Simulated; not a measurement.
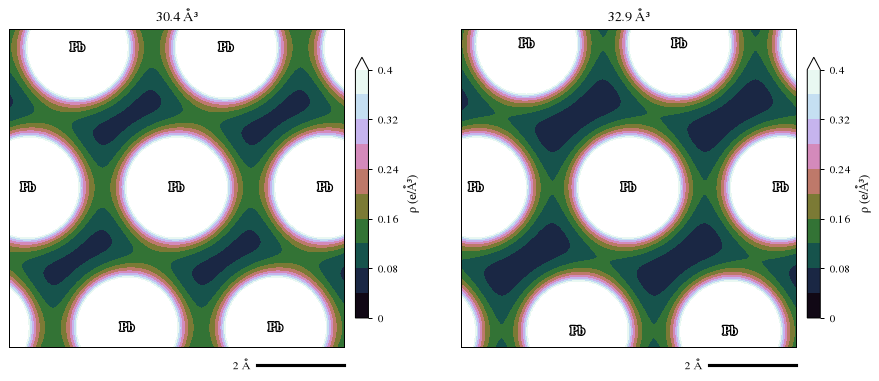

Pb. The valence electron density of cells scaled evenly to different volumes (given per atom above each panel), on the (011̄) plane of each (indices in the axes of the cell below), at one length scale and on one colour scale.

A structure from a database of computed crystals, not necessarily the ambient phase.

The calculation used an electronic-structure code, Kohn-Sham DFT of a periodic cell, r2SCAN, built-in PAW.

Core electrons are frozen (PAW), and the valence fields are smoothed inside the atomic spheres.

The largest cell:

```yaml
crystal:
  lattice:
    - [-2.01849, 2.01849, 2.01849]
    - [2.01849, -2.01849, 2.01849]
    - [2.01849, 2.01849, -2.01849]
  atoms:
    - { symbol: Pb, position: [0.00000, 0.00000, 0.00000] }
```

| volume (Å³/atom) | Pb–Pb contact in the plane (Å) | ρ at its midpoint (e/Å³) | pressure (GPa) | 
| --- | --- | --- | --- |
| 30.41 | 3.406 | 0.140 | 0.5 | 
| 32.27 | 3.474 | ? | ? | 
| 32.90 | 3.496 | 0.122 | −2.5 | 

### What values belong in the row with question marks?

Over the known rows ln ρ falls by 1.53 per Å of Pb–Pb distance (the line through the two), which gives 0.126 e/Å³ at 3.474 Å; the calculation gives 0.126 e/Å³. For the pressure, a straight line in volume between the neighbouring rows gives −1.7 GPa; the calculation gives −1.9.

Run times: 3 timed runs behind this (r2SCAN single point) took 2.9 to 3.3 s of wall time each, on 2 threads of AMD EPYC 7R43 (Zen 3). Launch command: `dft run input.yaml --threads 2 --pin off --max-ram 5632MiB --backend cpu --events-out ev --progress --plain --runs-dir out`. The hosts were shared, and the program was a development build.
